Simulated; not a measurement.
ScAu2

```
Sc Au
1.0
     3.40143    0.00000    0.00000
     0.00000    3.40143    0.00000
     0.00000    0.00000    8.54307
Sc Au
2 4
Direct
  0.00000 0.00000 0.00000
  0.50000 0.50000 0.50000
  0.00000 0.00000 0.66349
  0.50000 0.50000 0.16349
  0.00000 0.00000 0.33651
  0.50000 0.50000 0.83651
```

Space group I4/mmm; a structure from a database of computed crystals, not necessarily the ambient phase; changed on purpose from its base cell (volume × 0.88, shape and atoms relaxed); computed pressure about 21 GPa in this cell; computed without spin polarisation.

The calculation used an electronic-structure code, DFT PBE, scalar-relativistic, plane waves, PAW.

Q: What will maps of the valence pseudo-density and electron localisation function show?

A: Sc–Au (2.87 Å): ρ at the midpoint is about 0.25 e/Å³, with its minimum of 0.22 e/Å³ about 1.3 Å from Sc; the ELF is about 0.30 at the midpoint.

Q: Metal or insulator at this level of theory?

A: It has no gap at the Fermi level in this calculation.

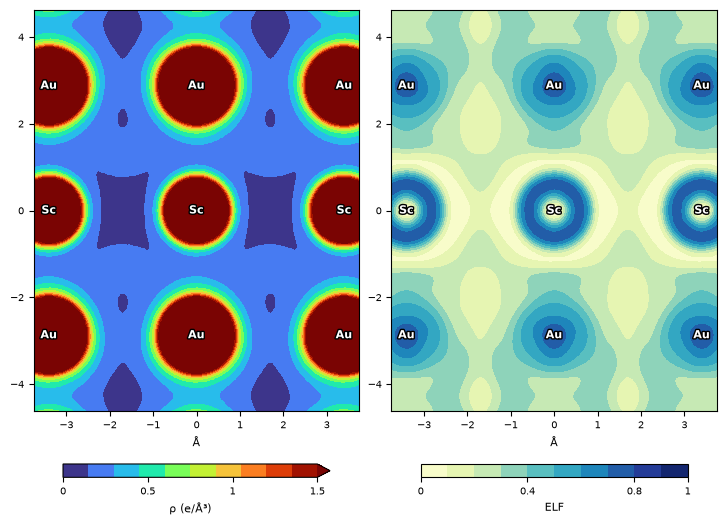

Computed valence pseudo-density and electron localisation function on the (010) plane of the conventional cell, in this order. 

In a PAW calculation such maps are meaningful between the atoms, not at the nuclei.

Cost: the PBE fixed-volume relaxation behind this (3 atoms in its input) took 1.7 min of wall time on one thread of Intel Xeon Platinum 8375C (Ice Lake). The command was `dft run input.yaml --threads 1 --pin off --max-ram 2560MiB --backend cpu --events-out ev --progress --plain --runs-dir out`. The host was shared, and the program was a development build.
